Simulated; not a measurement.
# YbTlS2 (R-3m): reference runs

Aim: a first look at YbTlS2 with PBEsol, on the cell as given and on a disturbed one, then over a range of volumes.

All numbers are computed with an electronic-structure code; they aren't measurements. Logs are shortened: lines on timing, memory, paths and dates and some standing lists are left out, and cuts for length are marked.

**1. The structure**

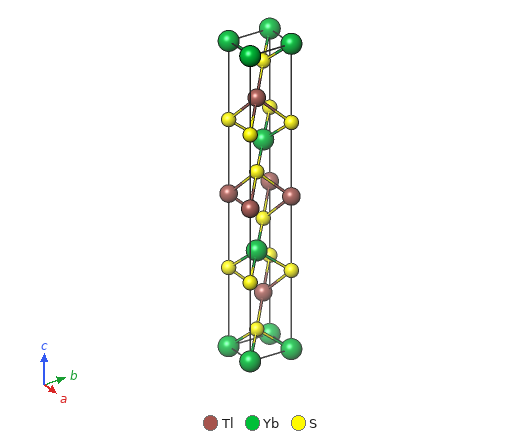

The structure, seen slightly off an axis (thallium brown, ytterbium green, sulfur yellow).

The cell is a database's computed one.

**2. Single point, PBEsol, collinear spin, ferromagnetic start**

input.yaml

```yaml
crystal:
  lattice:
    - [2.0458470879, 1.1811703669, 6.7526251886]
    - [-2.0458470879, 1.1811703669, 6.7526251886]
    - [0.0, -2.3623407338, 6.7526251886]
  atoms:
    - { symbol: Tl, position: [0.5, 0.5, 0.5] }
    - { symbol: Yb, position: [0.0, 0.0, 0.0], spin: 1.0 }
    - { symbol: S, position: [0.742288, 0.742288, 0.742288] }
    - { symbol: S, position: [0.257712, 0.257712, 0.257712] }
hamiltonian:
  xc: pbesol
  pseudopotentials: { kind: paw }
magnetization:
  spin_polarized: true
kpoints:
  mp_grid: { grid: [8, 8, 8] }
scf:
  occupations: { method: fermi_dirac, width: 0.05 }
output:
  forces: true
  stress: true
  eigenvalues: true
```

Potentials or basis: built-in PAW.

Run with:

```bash
$ dft run input.yaml --threads 2 --pin off --max-ram 5632MiB --backend cpu --events-out ev --progress --plain --runs-dir out
```

What it wrote:

```text
Warning: where an SCF of this run starts from atoms to list the orders of its open shells, Yb (site 1, from 0) starts with 0.44 μB on its 4f shell and 0.44 μB on its 5d shell, in the place of the 1.00 μB that the deck gives it: its open shells can hold no more by Hund's first rule. To start from spheres of the given moment, type scf.initial_density.shell_occupations: []
Warning: RAYON_NUM_THREADS=2 ignored (pool sized by the plan → 2); use --threads N
basis.fft_grid_basis auto: the FFT boxes are laid along the combinations [[1, 0, -1], [0, 1, -1], [0, 0, 1]] of the cell's own vectors, 4.092, 4.092 and 7.154 Å long. The dense box has 30×30×48 points. Along the cell's own vectors, as sized, it would have 48×48×48, 2.56 times as many. Of the 12 symmetry operations that the crystal satisfies within crystal.symmetry.tolerance (time reversal apart; of a slab, those that keep its plane) the dense box along the cell's own vectors carries 12, and the one as laid loses 8 of those. basis.fft_grid_basis: typed keeps the cell's own vectors: state it where this run's energies or levels are differenced outside the engine with another run's, or held beside a run that keeps those vectors.
Engine: dft, aarch64-unknown-linux-gnu
Pseudopotentials: kind: paw
Pseudopotential: Tl, paw, valence charge 13, recommended cutoff 420 eV (normal), Tl.paw
Pseudopotential: Yb, paw, valence charge 24, recommended cutoff 420 eV (normal), Yb.paw
Pseudopotential: S, paw, valence charge 6, recommended cutoff 420 eV (normal), S.paw
Functional definition: PBEsol
  exchange = pbesol_x
  correlation = pbesol_c
Crystal: 4 atoms, lattice volume = 97.906 Å³
Basis set: ecut = 420 eV, 1901 PW (Γ), FFT grids on a1−a3, a2−a3, a3, exchange–correlation on 60×60×96 points (8 copies of the dense FFT grid, shifted against one another)
Bands: 30, of which v1, the nominal top of the filled ones, is band 25 counted from 1 (24 counted from 0)
Symmetry: 12 space group operations
Space group: R-3m (ITA 166), of the structure as read, at distance tolerance 4.6e-5 Å
Magnetic group: BNS 166.97 (UNI 1327), of the structure as read, at distance tolerance 4.6e-5 Å
k-points: 65 of 512
Non-local potential: Tl, projectors of the file, l = 0: 2, l = 1: 2, l = 2: 2, l = 3: 1
Non-local potential: Yb, projectors of the file, l = 0: 3, l = 1: 2, l = 2: 2, l = 3: 3
Non-local potential: S, projectors of the file, l = 0: 2, l = 1: 2, l = 2: 2
PAW form: soft (Blöchl's): semilocal exchange-correlation on the pseudo side does not see the compensation charge
PAW frozen core: Tl, regenerated for the run's functional, and the local potential with it (the file was generated under x = pbe(κ = 0.804, μ = 0.2195149727645171), c = pbe(β = 0.06672455060314922))
PAW frozen core: Yb, regenerated for the run's functional, and the local potential with it (the file was generated under x = pbe(κ = 0.804, μ = 0.2195149727645171), c = pbe(β = 0.06672455060314922))
PAW frozen core: S, regenerated for the run's functional, and the local potential with it (the file was generated under x = pbe(κ = 0.804, μ = 0.2195149727645171), c = pbe(β = 0.06672455060314922))
PAW one-centre angular grid: Tl, 590 points (default); XC on 64 Gauss nodes
PAW one-centre angular grid: Yb, 590 points (default); XC on 64 Gauss nodes
PAW one-centre angular grid: S, 110 points (default); XC on 64 Gauss nodes
Initial density: superposition of atomic densities (chi_scale 0.1, normalization cell, long waves kept (reshape's long-wave potential 0.33 eV rms))
[... 23 lines left out ...]
SCF iter  17: F=-26746.838620 eV  HF=-26746.838620 eV  |F-HF|=1.73e-8  |Δ(HF+E_count)|=   4.55e-9  Δρ=3.52e-6 (↑3.34e-7 ↓3.52e-6)  dr2=1.42e-8  dr2_m=2.71e-9  M=0.401 μB ∫|m|=0.404 μB  β_m=0.95  ethr=3.55e-11  ⟨swp⟩=10.2  Hψ=16754  notcnv=0
SCF iter  18: F=-26746.838620 eV  HF=-26746.838620 eV  |F-HF|=1.27e-9  |Δ(HF+E_count)|=  4.91e-10  Δρ=9.37e-7 (↑9.62e-8 ↓9.37e-7)  dr2=1.04e-9  dr2_m=1.85e-10  M=0.402 μB ∫|m|=0.404 μB  ethr=2.90e-11  ⟨swp⟩=2.4  Hψ=9424  notcnv=0
SCF 1 converged in 18 iterations: F = -26746.838620 eV  dr2 = 1.04e-9
SCF converged after 18 iterations
Magnetization: 0.4015 μB (24.7008 up, 24.2992 down)
Absolute magnetization: 0.4030 μB (∫|ρ↑−ρ↓|, with the PAW one-centre terms)
Spin contamination: 0.0124 ħ² per cell (⟨S²⟩ above its minimum at these occupations)
Per-site moments (μB) at R_I (Å): [(0.006620161749675273, 1.2362900887790194), (0.3412442489226835, 1.1614241903694742), (0.02081146241747236, 1.1614241903694742), (0.02081146241747238, 1.1614241903694742)]
Free energy (F): -26746.838620 eV
Harris-Foulkes:  -26746.838620 eV  (|F-HF|=1.27e-9)
Internal energy: -26746.782452 eV  (E = F + TS)
E sigma→0 (E₀):  -26746.810536 eV
Entropy (-TS):   -0.056167 eV (-14.042 meV/atom)
Fermi energy:    8.588453 eV
--- Per-component energies (eV) ---
  E_band       = -11.715781
  E_kinetic    = 905.465793
  E_local      = -8035.714689  (includes V_loc(G=0)·N_el)
  E_nonlocal   = 916.110520
  E_hartree    = 3439.207336
  E_xc         = -586.290745
  E_vxc        = -523.751329  (∫ρ·V_xc dr)
  E_paw        = -18412.529553  (= ΣΔE_a)
  E_vpaw       = -152.244135  (= ΣTr[D̂ρ^β])
  E_aug_tail   = 0.000040  (compensation charges beyond the density's cutoff)
  E_ewald      = -4974.322513
  E_core_change = 1.291358  (= ΣΔE_core)
  E_smearing   = -0.056167  (= −TS)
  E_closure    = 0.000000  (closes the sum)
  Σ components = -26746.838620   (vs F -26746.838620, Δ=0.00e0)
--- Forces (eV/Å), atoms counted from 1 ---
  atom   1  Tl     0.00000000     0.00000000     0.00000000
  atom   2  Yb    -0.00000000    -0.00000000     0.00000000
  atom   3  S      0.00000000     0.00000000    -0.80167671
  atom   4  S      0.00000000    -0.00000000     0.80167671
  max |Σ_I F_I| component: 1.11e-16 eV/Å
--- Stress (GPa, compression-positive) ---
       -3.016913       0.000000       0.000000
        0.000000      -3.016913       0.000000
        0.000000      -0.000000      -0.401689
  P = ⅓ Tr σ = -2.1452 GPa (-21.452 kbar)
--- Band table (eV; the first three rows and the last of 130) ---
  k-point 0 ↑: bands = ["-42.6547", "-14.9003", "-14.8106", "-14.8106", "-3.9646", "-2.9870", "-1.7069", "-1.7069", "-1.6825", "-1.6111", "-1.6111", "2.6118", "6.5948", "6.5948", "6.9395", "7.1724", "7.1724", "7.4220", "8.1111", "8.1111", "8.1139", "8.1287", "8.2985", "8.3671", "8.3671", "11.7038", "12.4205", "12.4205", "12.5052", "14.0444"]
  k-point 1 ↑: bands = ["-42.6543", "-14.8960", "-14.8295", "-14.8145", "-3.8533", "-3.0476", "-1.6899", "-1.6835", "-1.6609", "-1.6121", "-1.5800", "2.7428", "6.0287", "6.3645", "6.5660", "7.1252", "7.1715", "7.8955", "8.1108", "8.1150", "8.1190", "8.1286", "8.2926", "8.3083", "8.5823", "11.7364", "12.1557", "12.6583", "12.8342", "13.1616"]
  k-point 2 ↑: bands = ["-42.6533", "-14.8864", "-14.8738", "-14.8241", "-3.5844", "-3.1462", "-1.6870", "-1.6631", "-1.6244", "-1.5997", "-1.4613", "2.9972", "5.4954", "5.5975", "6.4543", "7.0420", "7.0466", "7.9787", "8.0792", "8.1023", "8.1092", "8.1279", "8.1539", "8.2478", "8.6104", "11.4703", "12.7196", "12.8585", "13.0792", "13.4401"]
  k-point 64 ↓: bands = ["-42.5132", "-14.8069", "-14.7116", "-14.7116", "-3.6096", "-3.3941", "-1.7027", "-1.7027", "-1.6758", "-1.6073", "-1.6073", "3.2678", "5.2404", "6.4749", "6.4749", "7.4083", "7.4083", "8.2632", "8.3372", "8.3424", "8.3424", "8.3682", "8.6689", "8.6689", "9.6494", "10.8839", "12.2282", "12.2282", "13.3873", "13.4357"]
```

Run time: 21 s. Hardware: 2 threads of Arm Neoverse V2, shared host; peak memory 0.59 GiB.

Results:

| Property | Result |
| --- | --- |
| Free energy | -26746.8386 eV |
| Pressure | -2.1 GPa |
| Largest force | 0.802 eV/Å |
| Band gap on the k mesh | none (metal or under the smearing width) |
| Net moment | 0.40 μB per cell |
| Absolute moment | 0.40 μB per cell |
| Site moments | Tl +0.01; Yb +0.34; S +0.02 μB |

Forces on the atoms (eV/Å):
```
Tl   0.000  0.000  0.000
Yb   0.000  0.000  0.000
S    0.000  0.000 -0.802
S    0.000  0.000  0.802
```

Caveat: without U or exact exchange the open f shell lies at the Fermi level, which spoils levels, moments and volumes. The state reached can hang on the start; a lower one may exist.

**3. Single point, PBEsol, collinear spin, ferromagnetic start (atoms moved at random, drawn with an rms of 0.05 Å)**

input.yaml, as its differences from that of step 2:

```diff
@@ -6,6 +6,6 @@
   atoms:
-    - { symbol: Tl, position: [0.5, 0.5, 0.5] }
-    - { symbol: Yb, position: [0.0, 0.0, 0.0], spin: 1.0 }
-    - { symbol: S, position: [0.742288, 0.742288, 0.742288] }
-    - { symbol: S, position: [0.257712, 0.257712, 0.257712] }
+    - { symbol: Tl, position: [0.494658, 0.501989, 0.500588] }
+    - { symbol: Yb, position: [-0.006057, -4.7e-05, 0.006111], spin: 1.0 }
+    - { symbol: S, position: [0.751513, 0.754748, 0.72611] }
+    - { symbol: S, position: [0.246584, 0.26168, 0.261128] }
 hamiltonian:
```

Potentials or basis: built-in PAW.

Run with:

```bash
$ dft run input.yaml --threads 2 --pin off --max-ram 5632MiB --backend cpu --events-out ev --progress --plain --runs-dir out
```

It took 2.4 min on 2 threads of Arm Neoverse V2, shared host; peak memory 1.2 GiB.

The run converged. Its results:

```
Free energy            : -26746.7725 eV
Pressure               : -2.2 GPa
Largest force          : 0.995 eV/Å
Band gap on the k mesh : none (metal or under the smearing width)
Net moment             : 0.37 μB per cell
Absolute moment        : 0.38 μB per cell
Site moments           : Tl +0.01; Yb +0.32; S +0.02 μB
```

Forces in eV/Å, atoms in the order of the input:
```
Tl  -0.002  0.035  0.102
Yb  -0.022  0.148 -0.065
S   -0.031 -0.239 -0.966
S    0.055  0.057  0.929
```

Stress tensor (GPa, compression positive):
```
-2.97  0.01 -0.04
 0.01 -3.06 -0.21
-0.04 -0.21 -0.58
```

Levels at points of the mesh, in eV from the Fermi level:
Spin up:
| k point | band 22 | band 23 | band 24 | band 25 | band 26 | band 27 | band 28 | band 29 |
| --- | --- | --- | --- | --- | --- | --- | --- | --- |
| (0.00, 0.00, 0.00) | -0.44 | -0.28 | -0.24 | -0.22 | 3.01 | 3.76 | 3.83 | 3.88 |
| (0.00, 0.00, -0.50) | -0.47 | -0.43 | -0.32 | 0.21 | 2.36 | 3.77 | 4.25 | 4.57 |
| (0.00, -0.50, 0.00) | -0.46 | -0.43 | -0.32 | 0.24 | 2.39 | 3.93 | 4.23 | 4.54 |
| (0.00, -0.50, -0.50) | -0.48 | -0.43 | -0.40 | -0.38 | 2.28 | 2.75 | 5.18 | 5.23 |
| (-0.50, 0.00, 0.00) | -0.46 | -0.43 | -0.32 | 0.24 | 2.41 | 3.97 | 4.25 | 4.53 |
| (-0.50, 0.00, -0.50) | -0.48 | -0.43 | -0.40 | -0.38 | 2.27 | 2.73 | 5.15 | 5.22 |
| (-0.50, -0.50, 0.00) | -0.48 | -0.43 | -0.40 | -0.38 | 2.24 | 2.69 | 5.10 | 5.17 |
| (-0.50, -0.50, -0.50) | -0.44 | -0.16 | -0.16 | 0.98 | 2.22 | 3.56 | 3.63 | 4.57 |
Spin down:
```
              k point  band 21  band 22  band 23  band 24  band 25  band 26  band 27  band 28
   (0.00, 0.00, 0.00)    -0.24    -0.23     0.00     0.01     0.02     3.03     3.78     3.85
  (0.00, 0.00, -0.50)    -0.23    -0.23    -0.19    -0.11     0.29     2.38     3.78     4.26
  (0.00, -0.50, 0.00)    -0.23    -0.23    -0.19    -0.11     0.31     2.41     3.94     4.24
 (0.00, -0.50, -0.50)    -0.25    -0.23    -0.19    -0.17    -0.14     2.30     2.76     5.19
  (-0.50, 0.00, 0.00)    -0.23    -0.23    -0.19    -0.11     0.32     2.42     3.98     4.26
 (-0.50, 0.00, -0.50)    -0.25    -0.23    -0.19    -0.17    -0.15     2.29     2.74     5.16
 (-0.50, -0.50, 0.00)    -0.26    -0.23    -0.19    -0.16    -0.15     2.25     2.71     5.11
(-0.50, -0.50, -0.50)    -0.24    -0.22     0.06     0.06     1.02     2.23     3.57     3.65
```

Caveat: without U or exact exchange the open f shell lies at the Fermi level, which spoils levels, moments and volumes.

**4. Single point, PBEsol, collinear spin, ferromagnetic start, 23.01 Å³/atom (volume scaled by 0.94)**

input.yaml

```yaml
crystal:
  lattice:
    - [2.0040833879, 1.1570580834, 6.6147778321]
    - [-2.0040833879, 1.1570580834, 6.6147778321]
    - [0.0, -2.3141161669, 6.6147778321]
  atoms:
    - { symbol: Tl, position: [0.5, 0.5, 0.5] }
    - { symbol: Yb, position: [0.0, 0.0, 0.0], spin: 1.0 }
    - { symbol: S, position: [0.742288, 0.742288, 0.742288] }
    - { symbol: S, position: [0.257712, 0.257712, 0.257712] }
hamiltonian:
  xc: pbesol
  pseudopotentials: { kind: paw }
magnetization:
  spin_polarized: true
kpoints:
  mp_grid: { grid: [8, 8, 8] }
scf:
  occupations: { method: fermi_dirac, width: 0.05 }
output:
  forces: true
  stress: true
  eigenvalues: true
```

Run with:

```bash
$ dft run input.yaml --threads 2 --pin off --max-ram 5632MiB --backend cpu --events-out ev --progress --plain --runs-dir out
```

It took 20 s on 2 threads of Arm Neoverse V2, shared host; peak memory 0.57 GiB.

Results (log left out):

| Property | Result |
| --- | --- |
| Free energy | -26746.8563 eV |
| Pressure | 1.4 GPa |
| Largest force | 0.722 eV/Å |
| Band gap on the k mesh | none (metal or under the smearing width) |
| Net moment | 0.37 μB per cell |
| Absolute moment | 0.37 μB per cell |
| Site moments | Tl +0.01; Yb +0.32; S +0.02 μB |

Caveat: without U or exact exchange the open f shell lies at the Fermi level, which spoils levels, moments and volumes.

**5. Single point, PBEsol, collinear spin, ferromagnetic start, 23.50 Å³/atom (volume scaled by 0.96)**

input.yaml, as its differences from that of step 4:

```diff
@@ -2,5 +2,5 @@
   lattice:
-    - [2.0040833879, 1.1570580834, 6.6147778321]
-    - [-2.0040833879, 1.1570580834, 6.6147778321]
-    - [0.0, -2.3141161669, 6.6147778321]
+    - [2.0181971162, 1.1652066483, 6.6613623094]
+    - [-2.0181971162, 1.1652066483, 6.6613623094]
+    - [0.0, -2.3304132966, 6.6613623094]
   atoms:
@@ -23 +23,5 @@
   eigenvalues: true
+  write_density: true
+  write_potential: true
+  elf: true
+  volumetric_format: npy
```

Potentials or basis: built-in PAW.

Run with:

```bash
$ dft run input.yaml --threads 2 --pin off --max-ram 5632MiB --backend cpu --events-out ev --progress --plain --runs-dir out
```

What it wrote:

```text
Warning: where an SCF of this run starts from atoms to list the orders of its open shells, Yb (site 1, from 0) starts with 0.44 μB on its 4f shell and 0.44 μB on its 5d shell, in the place of the 1.00 μB that the deck gives it: its open shells can hold no more by Hund's first rule. To start from spheres of the given moment, type scf.initial_density.shell_occupations: []
Warning: RAYON_NUM_THREADS=2 ignored (pool sized by the plan → 2); use --threads N
basis.fft_grid_basis auto: the FFT boxes are laid along the combinations [[1, -1, 0], [0, 1, 0], [0, -1, 1]] of the cell's own vectors, 4.036, 7.057 and 4.036 Å long. The dense box has 27×48×27 points. Along the cell's own vectors, as sized, it would have 48×48×48, 3.16 times as many. Of the 12 symmetry operations that the crystal satisfies within crystal.symmetry.tolerance (time reversal apart; of a slab, those that keep its plane) the dense box along the cell's own vectors carries 12, and the one as laid loses 8 of those. basis.fft_grid_basis: typed keeps the cell's own vectors: state it where this run's energies or levels are differenced outside the engine with another run's, or held beside a run that keeps those vectors. Those combinations have planes normal to reciprocal vector 3, as the cell's own vectors have. Each planar average written beside output.write_density, output.write_potential has a row for each plane of the box: 27. The volumetric files lie along those combinations, not along the cell's own vectors: a cube or XSF file states them, and fields.json those of NumPy files.
[... 8 set-up lines as earlier in the session ...]
Crystal: 4 atoms, lattice volume = 93.990 Å³
Basis set: ecut = 420 eV, 1853 PW (Γ), FFT grids on a1−a2, a2, −a2+a3, exchange–correlation on 54×96×54 points (8 copies of the dense FFT grid, shifted against one another)
Bands: 30, of which v1, the nominal top of the filled ones, is band 25 counted from 1 (24 counted from 0)
[... 1 set-up line as earlier in the session ...]
Space group: R-3m (ITA 166), of the structure as read, at distance tolerance 4.5e-5 Å
Magnetic group: BNS 166.97 (UNI 1327), of the structure as read, at distance tolerance 4.5e-5 Å
k-points: 65 of 512
[... 4 set-up lines as earlier in the session ...]
[... 38 lines left out ...]
Per-site moments (μB) at R_I (Å): [(0.006043266974588088, 1.2195814177416144), (0.3280076640465476, 1.1457273446976448), (0.018282058099912218, 1.1457273446976448), (0.018282058099912214, 1.1457273446976448)]
Free energy (F): -26746.864977 eV
Harris-Foulkes:  -26746.864977 eV  (|F-HF|=8.00e-10)
Internal energy: -26746.811243 eV  (E = F + TS)
E sigma→0 (E₀):  -26746.838110 eV
Entropy (-TS):   -0.053734 eV (-13.433 meV/atom)
Fermi energy:    9.228106 eV
--- Per-component energies (eV) ---
  E_band       = 15.534746
  E_kinetic    = 908.534470
  E_local      = -7928.523710  (includes V_loc(G=0)·N_el)
  E_nonlocal   = 915.576249
  E_hartree    = 3398.827077
  E_xc         = -587.549824
  E_vxc        = -525.430696  (∫ρ·V_xc dr)
  E_paw        = -18412.494517  (= ΣΔE_a)
  E_vpaw       = -152.278425  (= ΣTr[D̂ρ^β])
  E_aug_tail   = 0.000040  (compensation charges beyond the density's cutoff)
  E_ewald      = -5042.472386
  E_core_change = 1.291358  (= ΣΔE_core)
  E_smearing   = -0.053734  (= −TS)
  E_closure    = 0.000000  (closes the sum)
  Σ components = -26746.864977   (vs F -26746.864977, Δ=0.00e0)
--- Forces (eV/Å), atoms counted from 1 ---
  atom   1  Tl     0.00000000     0.00000000    -0.00000000
  atom   2  Yb     0.00000000     0.00000000    -0.00000000
  atom   3  S     -0.00000000    -0.00000000    -0.75054416
  atom   4  S      0.00000000     0.00000000     0.75054416
  max |Σ_I F_I| component: 1.11e-16 eV/Å
--- Stress (GPa, compression-positive) ---
       -0.896223      -0.000000       0.000000
        0.000000      -0.896223       0.000000
        0.000000       0.000000       2.001243
  P = ⅓ Tr σ = 0.0696 GPa (0.696 kbar)
--- Band table (eV; the first three rows and the last of 130) ---
  k-point 0 ↑: bands = ["-41.9939", "-14.2652", "-14.1607", "-14.1607", "-3.6094", "-2.5262", "-1.1791", "-1.1791", "-1.1539", "-1.0688", "-1.0688", "3.0108", "7.0579", "7.0579", "7.4374", "7.6910", "7.6910", "8.0970", "8.7540", "8.7540", "8.7545", "8.7729", "8.9500", "9.0103", "9.0103", "12.3043", "12.9642", "12.9642", "13.0921", "14.6838"]
  k-point 1 ↑: bands = ["-41.9934", "-14.2599", "-14.1836", "-14.1655", "-3.4871", "-2.5952", "-1.1603", "-1.1527", "-1.1273", "-1.0697", "-1.0367", "3.1508", "6.4735", "6.8723", "7.0281", "7.6397", "7.6965", "8.5416", "8.7537", "8.7573", "8.7605", "8.7722", "8.9395", "8.9509", "9.2322", "12.3182", "12.7343", "13.2182", "13.4385", "13.7769"]
  k-point 2 ↑: bands = ["-41.9922", "-14.2485", "-14.2365", "-14.1769", "-3.1902", "-2.7073", "-1.1556", "-1.1312", "-1.0853", "-1.0543", "-0.9082", "3.4225", "5.9554", "6.0159", "6.9068", "7.5556", "7.5562", "8.6195", "8.7189", "8.7424", "8.7532", "8.7695", "8.7962", "8.8931", "9.2616", "12.0140", "13.3710", "13.4916", "13.6675", "14.0601"]
  k-point 64 ↓: bands = ["-41.8580", "-14.1761", "-14.0658", "-14.0658", "-3.2182", "-2.9940", "-1.1748", "-1.1748", "-1.1456", "-1.0651", "-1.0651", "3.7586", "5.6544", "6.9188", "6.9188", "7.9424", "7.9424", "8.8945", "8.9740", "8.9766", "8.9766", "9.0007", "9.3127", "9.3127", "10.3617", "11.5050", "12.7588", "12.7588", "14.0421", "14.0421"]
```

It took 22 s on 2 threads of Arm Neoverse V2, shared host; peak memory 0.58 GiB.

Results:

* Free energy: -26746.8650 eV
* Pressure: 0.1 GPa
* Largest force: 0.751 eV/Å
* Band gap on the k mesh: none (metal or under the smearing width)
* Net moment: 0.38 μB per cell
* Absolute moment: 0.38 μB per cell
* Site moments: Tl +0.01; Yb +0.33; S +0.02 μB

Caveat: without U or exact exchange the open f shell lies at the Fermi level, which spoils levels, moments and volumes.

(Continued in part 2 of 2.)
